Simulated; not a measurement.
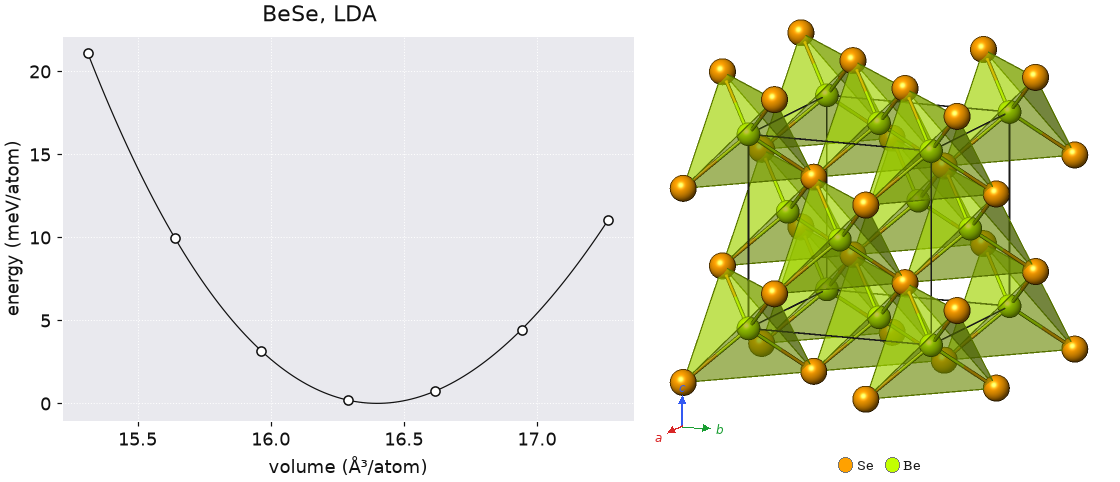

The figure shows the energy against volume for BeSe, space group F-43m (No. 216). The conventional cell is drawn beside the plot.

Starting cell:
```
CELL_PARAMETERS angstrom
0.00000 2.53500 2.53500
2.53500 0.00000 2.53500
2.53500 2.53500 0.00000
ATOMIC_POSITIONS crystal
Se 0.75000 0.75000 0.75000
Be 0.00000 0.00000 0.00000
```

Calculation: all-electron LAPW DFT, no spin polarisation; energies at scaled volumes of the given cell, shape and fractions fixed, counted from the fit's minimum, third-order Birch-Murnaghan fit. Level: LDA.

k mesh 9×9×9; occupations Fermi–Dirac; smearing width 0.05 eV; potentials all electron LAPW, scalar relativistic; program settings basis error eV/atom 0.001.

This calculation gives: equilibrium volume 16.40 Å³/atom and bulk modulus 83.9 GPa.

Now the level changes from LDA to PBEsol. Predict the effect.

The equilibrium volume rises from 16.40 to 16.86 Å³/atom (+2.8 %) and the bulk modulus falls from 83.9 to 79.5 GPa (−5.2 %).

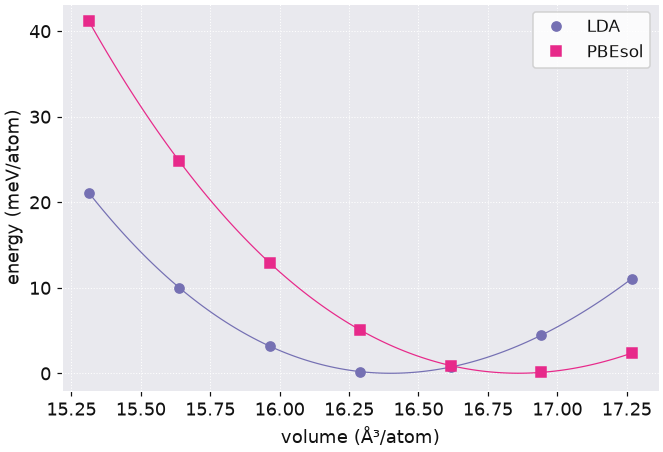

The two results together.

V0 and the bulk modulus come from third-order Birch–Murnaghan fits.

Wall times with 2 atoms in the input: LDA equation of state, 48 s; PBEsol equation of state, 56 s. They ran on one thread of Arm Neoverse V1. The times give a sense of scale, and aren't a controlled comparison. The hosts were shared, and the program was a development build.
